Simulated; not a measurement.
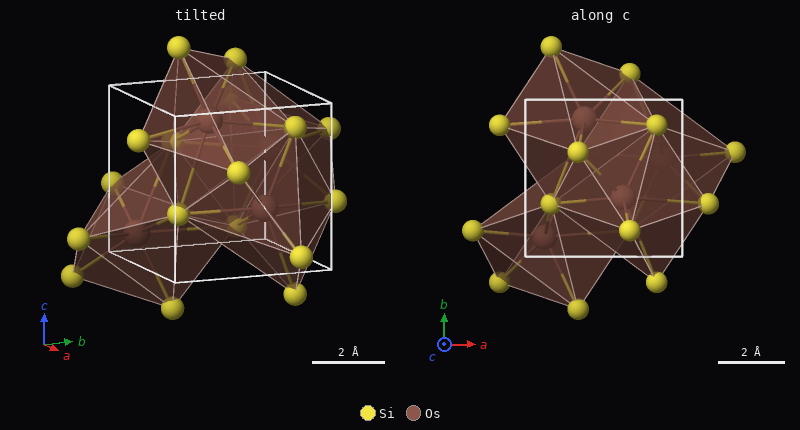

Shown here is a polyhedral view of the crystal, taken slightly off an axis and along the c axis. The edges of the conventional unit cell are marked. A few atoms beyond the faces are included.

SiOs, space group P2_13 (No. 198), a = 4.758 Å, b = 4.758 Å, c = 4.758 Å, α = 90.00°, β = 90.00°, γ = 90.00°. The model was built from a structure listed in the Materials Project. Earlier steps of the study may have refined or changed the cell and positions. The program was used for an electronic-structure calculation on it.

This one geometry was computed with an electronic-structure code (DFT, plane waves, PAW) at six levels of theory: r2SCAN0, r2SCAN, PBE0, HSE06, PBE with spin-orbit coupling and PBE. It was relaxed beforehand with r2SCAN.

Which level gives the highest pressure at this volume, and what does that say about its equilibrium volume?

Highest: PBE with spin-orbit coupling (5.3 GPa) and PBE (5.4 GPa), which points to the largest equilibrium volume. Lowest, with the smallest volume: r2SCAN0 (-6.7 GPa). Levels within 0.5 GPa of each other can't be told apart.

How does the band gap change with the level of theory?

PBE with spin-orbit coupling: a gap of 0.23 eV, indirect; PBE: a gap of 0.52 eV, indirect; r2SCAN: a gap of 0.62 eV, indirect; HSE06: a gap of 1.15 eV, indirect; PBE0: a gap of 1.83 eV, indirect; r2SCAN0: a gap of 1.92 eV, indirect.

Collect the results in a table.

| level | cutoff (eV) | k-mesh of the run's cell | gap (eV) | pressure (GPa) |
| --- | --- | --- | --- | --- |
| r2SCAN0 | 500 | 4×4×4 | 1.92 | -6.7 |
| r2SCAN | 500 | 6×6×6 | 0.62 | 0.0 |
| PBE0 | 420 | 4×4×4 | 1.83 | -3.3 |
| HSE06 | 420 | 4×4×4 | 1.15 | -3.3 |
| PBE with spin-orbit coupling | 420 | 6×6×6 | 0.23 | 5.3 |
| PBE | 420 | 6×6×6 | 0.52 | 5.4 |

Gaps are taken on the k-mesh, the band path or extra points of each run.

Cost: 6 timed runs behind this (inputs of 8 atoms) took 10 to 85 s of wall time each (median 26 s), on 2 threads of AMD EPYC 7R13 (Zen 3), plus one NVIDIA H100 GPU for 4 of the runs. Among them: PBE band structure, 10 s on 2 threads; r2SCAN single point, 11 s on 2 threads; r2SCAN0 single point, 41 s on one NVIDIA H100 GPU, with 2 threads; PBE0 single point, 69 s on one NVIDIA H100 GPU, with 2 threads; HSE06 single point, 85 s on one NVIDIA H100 GPU, with 2 threads. Each time covers all that its run computed. The hosts were shared with other jobs. The program was a development build.
